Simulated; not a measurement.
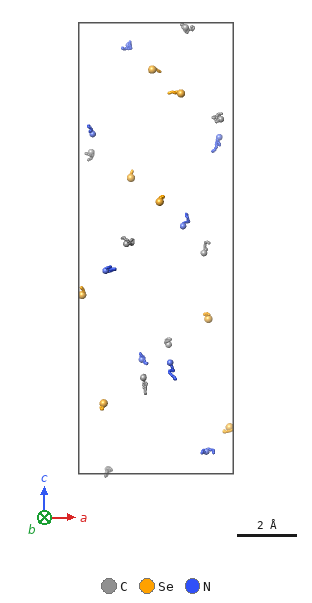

A Born-Oppenheimer molecular dynamics run of a 24-atom cell of CSeN (set up in P2_12_12_1), 132 fs long. Dots mark each atom's position at evenly spaced times, in the colour of its element; spheres stand at the starting positions. Seen along the b axis in the simulation cell.

Theory: DFT PBEsol, scalar-relativistic, plane waves, PAW. Set-up: plane-wave cutoff 420 eV; k-point mesh 2 × 2 × 1; Fermi-Dirac smearing 0.0517 eV; volume 1.01 times that of the reference crystal; Langevin thermostat (NVT); set temperature 600 K; time step 2 fs; friction 0.02 per fs.

The input:
```yaml
crystal:
  lattice:
    - [5.2903463259, 0.0, 0.0]
    - [0.0, 6.4379889368, 0.0]
    - [0.0, 0.0, 15.4003691632]
  atoms:
    - { symbol: C, position: [0.190731962, 0.9641552226, 0.0101551543] }
    - { symbol: C, position: [0.309268038, 0.0358447774, 0.5101551543] }
    - { symbol: C, position: [0.809268038, 0.4641552226, 0.4898448457] }
    - { symbol: C, position: [0.0815119976, 0.8257778303, 0.7133458749] }
    - { symbol: C, position: [0.690731962, 0.5358447774, 0.9898448457] }
    - { symbol: C, position: [0.4184880024, 0.1742221697, 0.2133458749] }
    - { symbol: C, position: [0.9184880024, 0.3257778303, 0.7866541251] }
    - { symbol: C, position: [0.5815119976, 0.6742221697, 0.2866541251] }
    - { symbol: Se, position: [0.1618997425, 0.3133117476, 0.156421713] }
    - { symbol: Se, position: [0.4762117066, 0.502453747, 0.8967438375] }
    - { symbol: Se, position: [0.8381002575, 0.8133117476, 0.343578287] }
    - { symbol: Se, position: [0.3381002575, 0.6866882524, 0.656421713] }
    - { symbol: Se, position: [0.0237882934, 0.497546253, 0.3967438375] }
    - { symbol: Se, position: [0.9762117066, 0.997546253, 0.1032561625] }
    - { symbol: Se, position: [0.6618997425, 0.1866882524, 0.843578287] }
    - { symbol: Se, position: [0.5237882934, 0.002453747, 0.6032561625] }
    - { symbol: "N", position: [0.3253361123, 0.9383849419, 0.9505524068] }
    - { symbol: "N", position: [0.5911790586, 0.0924081753, 0.246503414] }
    - { symbol: "N", position: [0.9088209414, 0.9075918247, 0.746503414] }
    - { symbol: "N", position: [0.4088209414, 0.5924081753, 0.253496586] }
    - { symbol: "N", position: [0.6746638877, 0.4383849419, 0.5494475932] }
    - { symbol: "N", position: [0.8253361123, 0.5616150581, 0.0494475932] }
    - { symbol: "N", position: [0.0911790586, 0.4075918247, 0.753496586] }
    - { symbol: "N", position: [0.1746638877, 0.0616150581, 0.4505524068] }
basis:
  ecutwfc: 420
kpoints:
  mp_grid: { grid: [2, 2, 1], shift: [0.5, 0.5, 0.0] }
hamiltonian:
  xc: pbesol
scf:
  occupations: { method: fermi_dirac, width: 0.0517 }
  lower_state_search: "off"
  convergence: { dr2_threshold: 1.0e-07 }
output:
  forces: true
  stress: true
md:
  timestep: 2.0
  n_steps: 66
  ensemble: nvt_langevin
  temperature: 600.0
  initial_velocities: maxwell_boltzmann
  seed: 27237
  friction: 0.02
```

Run as
```bash
dft run input.yaml --threads 4 --pin off --max-ram 9216MiB --backend cpu --events-out ev --progress --plain --runs-dir out
```

How do the atoms move?

Root-mean-square distances from the starting positions over the second half, with the common drift of all atoms taken out: N 0.35 Å, C 0.27 Å, Se 0.26 Å. The heavy atoms stay within a fraction of a molecule's size of their starting places; so short a run doesn't tell a liquid from a solid. Over the second half the temperature averages 624 K (spread ±65 K). The potential energy is still drifting at the end, so the run hasn't reached equilibrium. The potential energy in the second half lies on average 59.5 meV per atom above the first frame. The mean pressure there is 0.3 GPa.

The run took 5 min on 4 threads of Arm Neoverse V1, with other jobs on the host, peak memory 0.99 GiB.
